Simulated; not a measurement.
# Geometry relaxation, with input and output: Ta4N3 (part 2 of 2)

Continued. System: Ta4N3 (7 atoms in the cell). Method: DFT r2SCAN, scalar-relativistic, plane waves, PAW, no spin polarisation; cutoff 500 eV, 12×12×12 k-mesh, Gaussian smearing of 0.1 eV. The structure derives from a Materials Project entry.

Geometry of the input (Å; fractional positions):
```
-2.2032  2.2032  4.3106
2.2032  -2.2032  4.3106
2.2032  2.2032  -4.3106
Ta -0.0000  0.5000  0.5000
Ta 0.2638  0.2638  -0.0000
Ta 0.5000  0.0000  0.5000
Ta 0.7362  0.7362  0.0000
N  0.7500  0.2500  0.5000
N  0.0000  0.0000  0.0000
N  0.2500  0.7500  0.5000
```

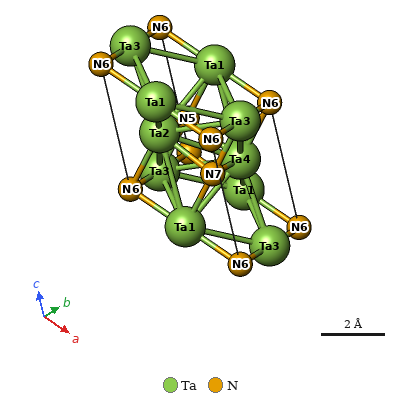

Figure 1. The geometry at step 3 of the log (ball-and-stick view of the reduced cell, seen slightly off an axis; atoms are numbered from 1 in the order of the input).

The program's output, continued
```
SCF iter   1: F=—  HF=-40939.165076 eV  |F-HF|=—  |Δ(HF+E_count)|=         —  Δρ=2.96e-4  dr2=7.68e-5  dr2_τ=1.01e-3  ethr=1.26e-7  ⟨swp⟩=2.3  Hψ=30434  notcnv=0
preconditioner: auto → Kerker (q_TF=auto, 2.636 Å⁻¹)  [metal: Δε(μ)=0.013 eV  Ē_g=9.411 eV  σ=0.100 eV  W_gap=0.07  n_scr=30 (ndim 8)  ℏωp=24.2 eV  f_vac=0.000  D(μ)=1.90/eV (n_scr^D=14)]
SCF iter   2: F=—  HF=-40939.165480 eV  |F-HF|=—  |Δ(HF+E_count)|=   4.05e-4  Δρ=1.77e-4  dr2=2.62e-5  dr2_τ=4.95e-7  ethr=1.15e-7  ⟨swp⟩=2.0  Hψ=12150  notcnv=0
SCF iter   3: F=—  HF=-40939.165476 eV  |F-HF|=—  |Δ(HF+E_count)|=   4.51e-6  Δρ=6.09e-5  dr2=3.82e-6  dr2_τ=5.49e-7  ethr=3.91e-8  ⟨swp⟩=2.0  Hψ=9239  notcnv=0
SCF iter   4: F=—  HF=-40939.165475 eV  |F-HF|=—  |Δ(HF+E_count)|=   6.96e-7  Δρ=2.46e-5  dr2=8.93e-7  dr2_τ=3.79e-8  ethr=5.70e-9  ⟨swp⟩=2.0  Hψ=9120  notcnv=0
SCF iter   5: F=—  HF=-40939.165475 eV  |F-HF|=—  |Δ(HF+E_count)|=   1.39e-7  Δρ=1.50e-5  dr2=1.87e-7  dr2_τ=9.78e-9  ethr=1.33e-9  ⟨swp⟩=2.1  Hψ=8406  notcnv=0
SCF iter   6: F=-40939.165475 eV  HF=-40939.165475 eV  |F-HF|=5.38e-10  |Δ(HF+E_count)|=   3.55e-9  Δρ=2.37e-6  dr2=5.18e-9  dr2_τ=3.32e-10  ethr=8.57e-11  ⟨swp⟩=5.7  Hψ=26144  notcnv=0
SCF 5 converged in 6 iterations: F = -40939.165475 eV  dr2 = 5.18e-9
relax step   5: F+E_penalty+E_count = -40939.16547489 eV  Δ(F+E_penalty+E_count) = -6.216e-5 eV  max|allowed force component| = 5.943e-4 eV/Å  Δτ_max = 0.0026 Å  P = -0.002 GPa  Ω = 82.307 Å³  energy of the carried Pulay correction = +7.081e-4 eV  (6 SCF iters, dr2 threshold 5.74e-8 eV, accepted)
Initial wavefunctions: pseudopotential atomic-orbital guess (no wavefunctions were taken with the density)
iter 1 solved again at ethr=1.11e-8 eV; its pass at ethr=3.10e-3 eV (dr2=7.43e-6 eV) is discarded
SCF iter   1: F=—  HF=-40939.164777 eV  |F-HF|=—  |Δ(HF+E_count)|=         —  Δρ=4.63e-5  dr2=1.88e-7  dr2_τ=1.58e-6  ethr=1.11e-8  ⟨swp⟩=4.2  Hψ=48918  notcnv=0
preconditioner: auto → Kerker (q_TF=auto, 2.636 Å⁻¹)  [metal: Δε(μ)=0.013 eV  Ē_g=9.412 eV  σ=0.100 eV  W_gap=0.08  n_scr=30 (ndim 8)  ℏωp=24.2 eV  f_vac=0.000  D(μ)=1.90/eV (n_scr^D=14)]
SCF iter   2: F=—  HF=-40939.164778 eV  |F-HF|=—  |Δ(HF+E_count)|=   8.59e-7  Δρ=2.46e-5  dr2=5.84e-8  dr2_τ=6.58e-8  ethr=2.80e-10  ⟨swp⟩=2.2  Hψ=9785  notcnv=0
SCF iter   3: F=—  HF=-40939.164778 eV  |F-HF|=—  |Δ(HF+E_count)|=   9.63e-8  Δρ=2.86e-6  dr2=4.51e-9  dr2_τ=2.06e-9  ethr=8.72e-11  ⟨swp⟩=2.0  Hψ=9584  notcnv=0
SCF iter   4: F=—  HF=-40939.164778 eV  |F-HF|=—  |Δ(HF+E_count)|=  5.09e-10  Δρ=7.23e-7  dr2=3.99e-10  dr2_τ=4.44e-11  ethr=6.73e-12  ⟨swp⟩=2.0  Hψ=9396  notcnv=0
SCF iter   5: F=—  HF=-40939.164778 eV  |F-HF|=—  |Δ(HF+E_count)|=  1.67e-10  Δρ=3.05e-7  dr2=9.00e-11  dr2_τ=1.65e-11  ethr=1.00e-12  ⟨swp⟩=6.2  Hψ=27920  notcnv=0
SCF iter   6: F=-40939.164778 eV  HF=-40939.164778 eV  |F-HF|=2.91e-11  |Δ(HF+E_count)|=  2.91e-11  Δρ=1.47e-7  dr2=2.00e-11  dr2_τ=2.36e-12  ethr=1.00e-12  ⟨swp⟩=4.0  Hψ=21130  notcnv=0
SCF 6 converged in 6 iterations: F = -40939.164778 eV  dr2 = 2.00e-11
relax step   6: F+E_penalty+E_count = -40939.16477799 eV  Δ(F+E_penalty+E_count) = +6.969e-4 eV  max|allowed force component| = 4.976e-4 eV/Å  Δτ_max = 0.0000 Å  P = -0.003 GPa  Ω = 82.307 Å³  stress off target by 9.91e-3 GPa  SCF on the basis re-selected at this cell (its energy is not comparable with the rows above)  (6 SCF iters)
basis re-selected at this cell: Δ(F+E_penalty+E_count) = +6.969e-4 eV, ΔP = -0.001 GPa vs the last step (what re-selecting the basis moved, of the pressure what is left beyond the Pulay correction that the steps carried, after the strain that the cell walked since its last selection, with what the two solves' SCF thresholds leave and, on support functions, any second-order correction that the steps lacked; it is no measure of the basis error at this ecutwfc). This SCF's stress stands 9.91e-3 GPa from its target on what of the cell is left free (relax.cell.stress_tol is 5.00e-2 GPa) and its largest allowed force component is 4.98e-4 eV/Å (relax.f_tol is 5.00e-3 eV/Å): within both
SCF converged after 6 iterations
Free energy (F): -40939.164778 eV
Harris-Foulkes:  -40939.164778 eV  (|F-HF|=2.91e-11)
Internal energy: -40939.155283 eV  (E = F + TS)
E sigma→0 (E₀):  -40939.160031 eV
Entropy (-TS):   -0.009495 eV (-1.356 meV/atom)
Fermi energy:    20.547414 eV
--- Per-component energies (eV) ---
  E_band       = -314.589308
  E_kinetic    = 1874.517206
  E_local      = -2372.373605  (includes V_loc(G=0)·N_el)
  E_nonlocal   = 193.600065
  E_hartree    = 810.941320
  E_xc         = -1002.171099
  E_vxc        = -1148.612849  (∫ρ·V_xc dr)
  E_paw        = -34079.883363  (= ΣΔE_a)
  E_vpaw       = -542.649778  (= ΣTr[D̂ρ^β])
  E_aug_tail   = 0.000355  (compensation charges beyond the density's cutoff)
  E_vtau       = 59.046669  (kinetic-family band-sum trace: ∫τ·v_τ [+ j·A + Jᵃ·Aᵃ] dr)
  E_ewald      = -6360.672346
  E_core_change = -3.113815  (= ΣΔE_core)
  E_smearing   = -0.009495  (= −TS)
  E_closure    = 0.000000  (closes the sum)
  Σ components = -40939.164778   (vs F -40939.164778, Δ=0.00e0)
--- Forces (eV/Å), atoms counted from 1 ---
  atom   1  Ta     0.00000000     0.00000000    -0.00000000
  atom   2  Ta     0.00000000    -0.00000000    -0.00049764
  atom   3  Ta     0.00000000    -0.00000000    -0.00000000
  atom   4  Ta     0.00000000    -0.00000000     0.00049764
  atom   5  N     -0.00000000     0.00000000     0.00000000
  atom   6  N     -0.00000000     0.00000000    -0.00000000
  atom   7  N     -0.00000000    -0.00000000     0.00000000
  max |Σ_I F_I| component: 1.39e-17 eV/Å
--- Stress (GPa, compression-positive) ---
       -0.009914       0.000000      -0.000000
        0.000000      -0.009914      -0.000000
       -0.000000      -0.000000       0.009502
  P = ⅓ Tr σ = -0.0034 GPa (-0.034 kbar)
--- Band table (eV; the first three rows and the last of 163) ---
  k-point 0: bands = ["-50.2231", "-50.1777", "-49.7273", "-49.6916", "-16.4224", "-16.4224", "-16.3467", "-16.1045", "-16.1045", "-15.9477", "-15.9273", "-15.9273", "-15.8302", "-15.5185", "-15.1990", "-15.1990", "1.3304", "2.7355", "2.9643", "13.0773", "13.7816", "13.8291", "13.8291", "14.9927", "14.9927", "15.0659", "15.7842", "16.2160", "16.5495", "16.5495", "19.2731", "19.2731", "19.7908", "19.8461", "19.8461", "21.6342", "21.6342", "21.6676", "22.1405", "24.0005", "24.0621"]
  k-point 1: bands = ["-50.2214", "-50.1790", "-49.7263", "-49.6929", "-16.4520", "-16.4057", "-16.3200", "-16.1389", "-16.0971", "-16.0221", "-15.9043", "-15.8690", "-15.8089", "-15.5296", "-15.2210", "-15.1945", "1.4350", "2.8134", "3.0300", "12.9182", "13.3959", "13.7908", "13.8987", "14.6674", "14.8888", "15.1026", "15.7628", "16.1767", "16.1864", "16.6930", "19.2089", "19.3586", "19.5169", "19.7735", "20.3444", "21.6402", "21.6834", "22.1063", "22.3493", "23.7312", "24.4112"]
  k-point 2: bands = ["-50.2167", "-50.1826", "-49.7235", "-49.6967", "-16.5240", "-16.3581", "-16.2460", "-16.2254", "-16.1136", "-16.0772", "-15.8419", "-15.8361", "-15.7596", "-15.5622", "-15.2716", "-15.1806", "1.7298", "3.0302", "3.2139", "12.5214", "12.6863", "13.6740", "13.8509", "14.0043", "14.5631", "14.7292", "15.4109", "15.8328", "15.9630", "17.3488", "19.0636", "19.4837", "19.6093", "19.6499", "21.0857", "21.7230", "21.8535", "22.7757", "22.9334", "23.2427", "24.1543"]
  k-point 162: bands = ["-50.2175", "-50.1790", "-49.7318", "-49.6918", "-16.5214", "-16.5214", "-16.0571", "-16.0571", "-16.0286", "-15.9961", "-15.8524", "-15.8523", "-15.8523", "-15.7872", "-15.2161", "-15.2161", "2.1435", "2.3641", "2.5670", "12.2512", "14.1920", "14.2758", "14.2758", "15.3056", "15.4788", "15.4788", "16.1520", "16.1806", "16.1806", "16.4757", "16.4757", "17.0340", "17.7103", "21.2048", "21.2048", "22.3833", "23.1583", "23.4199", "23.4199", "23.8883", "23.9395"]
--- Relaxed structure (5 steps of the walk, 5 accepted, 1 SCFs on fresh bases) ---
  F+E_penalty+E_count = -40939.16477799 eV   max|allowed force component| = 4.976e-4 eV/Å   (the final SCF, on the basis selected at the relaxed cell)
  cell:  # Å, volume = 82.3066 Å³
    - [-2.1900881928586053, 2.1900881928586053, 4.289941993972896]
    - [2.1900881928586053, -2.1900881928586053, 4.289941993972896]
    - [2.1900881928586053, 2.1900881928586053, -4.289941993972896]
  atoms:
    - { symbol: Ta, position: [-2.874505777081568e-19, 0.5, 0.5] }
    - { symbol: Ta, position: [0.26817441661173663, 0.26817441661173663, 1.0000073842589461e-35] }
    - { symbol: Ta, position: [0.5, -2.874505777081568e-19, 0.5] }
    - { symbol: Ta, position: [0.7318255833882632, 0.7318255833882632, 9.829340874545251e-36] }
    - { symbol: N, position: [0.75, 0.25, 0.5] }
    - { symbol: N, position: [-2.8745057770815667e-19, -2.8745057770815667e-19, -1.1853746067069459e-35] }
    - { symbol: N, position: [0.25, 0.75, 0.5] }
```

Trajectory as extended XYZ (Å, eV, eV/Å), 6 frames, from step=1 to step=6
```
7
Lattice="-2.2032 2.2032 4.3106 2.2032 -2.2032 4.3106 2.2032 2.2032 -4.3106" Properties=species:S:1:pos:R:3:forces:R:3 step=1 energy=-40939.12837 pressure_GPa=-5.41
Ta    2.2032    0.0000    0.0000    0.0000   0.0000   0.0000
Ta    0.0000    0.0000    2.2745    0.0000   0.0000   0.3203
Ta    0.0000    2.2032    0.0000    0.0000   0.0000   0.0000
Ta    0.0000    0.0000    6.3468    0.0000   0.0000  -0.3203
N     0.0000    2.2032    2.1553    0.0000   0.0000   0.0000
N     0.0000    0.0000    0.0000    0.0000   0.0000   0.0000
N     2.2032    0.0000    2.1553    0.0000   0.0000   0.0000
7
Lattice="-2.1798 2.1798 4.2549 2.1798 -2.1798 4.2549 2.1798 2.1798 -4.2549" Properties=species:S:1:pos:R:3:forces:R:3 step=2 energy=-40939.13746 pressure_GPa=6.06
Ta    2.1798    0.0000    0.0000    0.0000   0.0000   0.0000
Ta    0.0000    0.0000    2.2909    0.0000   0.0000  -0.1088
Ta    0.0000    2.1798    0.0000    0.0000   0.0000   0.0000
Ta    0.0000    0.0000    6.2189    0.0000   0.0000   0.1088
N     0.0000    2.1798    2.1274    0.0000   0.0000   0.0000
N     0.0000    0.0000    0.0000    0.0000   0.0000   0.0000
N     2.1798    0.0000    2.1274    0.0000   0.0000   0.0000
7
Lattice="-2.1910 2.1910 4.2847 2.1910 -2.1910 4.2847 2.1910 2.1910 -4.2847" Properties=species:S:1:pos:R:3:forces:R:3 step=3 energy=-40939.16456 pressure_GPa=0.09
Ta    2.1910    0.0000    0.0000    0.0000   0.0000   0.0000
Ta    0.0000    0.0000    2.2890    0.0000   0.0000   0.0777
Ta    0.0000    2.1910    0.0000    0.0000   0.0000   0.0000
Ta    0.0000    0.0000    6.2804    0.0000   0.0000  -0.0777
N     0.0000    2.1910    2.1423    0.0000   0.0000   0.0000
N     0.0000    0.0000    0.0000    0.0000   0.0000   0.0000
N     2.1910    0.0000    2.1423    0.0000   0.0000   0.0000
7
Lattice="-2.1902 2.1902 4.2888 2.1902 -2.1902 4.2888 2.1902 2.1902 -4.2888" Properties=species:S:1:pos:R:3:forces:R:3 step=4 energy=-40939.16541 pressure_GPa=0.03
Ta    2.1902    0.0000    0.0000    0.0000   0.0000   0.0000
Ta    0.0000    0.0000    2.2977    0.0000   0.0000   0.0219
Ta    0.0000    2.1902    0.0000    0.0000   0.0000   0.0000
Ta    0.0000    0.0000    6.2798    0.0000   0.0000  -0.0219
N     0.0000    2.1902    2.1444    0.0000   0.0000   0.0000
N     0.0000    0.0000    0.0000    0.0000   0.0000   0.0000
N     2.1902    0.0000    2.1444    0.0000   0.0000   0.0000
7
Lattice="-2.1901 2.1901 4.2899 2.1901 -2.1901 4.2899 2.1901 2.1901 -4.2899" Properties=species:S:1:pos:R:3:forces:R:3 step=5 energy=-40939.16548 pressure_GPa=-0.00
Ta    2.1901    0.0000    0.0000    0.0000   0.0000   0.0000
Ta    0.0000    0.0000    2.3009    0.0000   0.0000  -0.0006
Ta    0.0000    2.1901    0.0000    0.0000   0.0000   0.0000
Ta    0.0000    0.0000    6.2790    0.0000   0.0000   0.0006
N     0.0000    2.1901    2.1450    0.0000   0.0000   0.0000
N     0.0000    0.0000    0.0000    0.0000   0.0000   0.0000
N     2.1901    0.0000    2.1450    0.0000   0.0000   0.0000
7
Lattice="-2.1901 2.1901 4.2899 2.1901 -2.1901 4.2899 2.1901 2.1901 -4.2899" Properties=species:S:1:pos:R:3:forces:R:3 step=6 energy=-40939.16478 pressure_GPa=-0.00
Ta    2.1901    0.0000    0.0000    0.0000   0.0000   0.0000
Ta    0.0000    0.0000    2.3009    0.0000   0.0000  -0.0005
Ta    0.0000    2.1901    0.0000    0.0000   0.0000   0.0000
Ta    0.0000    0.0000    6.2790    0.0000   0.0000   0.0005
N     0.0000    2.1901    2.1450    0.0000   0.0000   0.0000
N     0.0000    0.0000    0.0000    0.0000   0.0000   0.0000
N     2.1901    0.0000    2.1450    0.0000   0.0000   0.0000
```

Key numbers

| quantity | value |
| --- | --- |
| outcome | converged |
| space group (tolerance 0.01 Å) | I4/mmm (139) |
| electrons treated | 67 |
| free energy | −40939.1648 eV |
| Fermi energy | 20.547 eV |
| gap on the k-point mesh | none (metallic) |
| pressure | 0.00 GPa |
| final volume | 82.31 Å³ |
| largest force (length of the vector) at the end | under 0.001 eV/Å |
| final cell | a = 5.291 Å, b = 5.291 Å, c = 5.291 Å, α = 131.10°, β = 131.10°, γ = 71.66° |
| hardware | 2 threads of Oxide Virtual Turin-like (Zen 5), 32 GiB of memory available, shared host |
| wall time | 3.3 min (CPU time 6.4 min) |
| peak memory | 1.1 GiB |

Spin–orbit coupling is left out, which matters for Ta. The cell holds an odd number of electrons but the run has no spin polarisation.
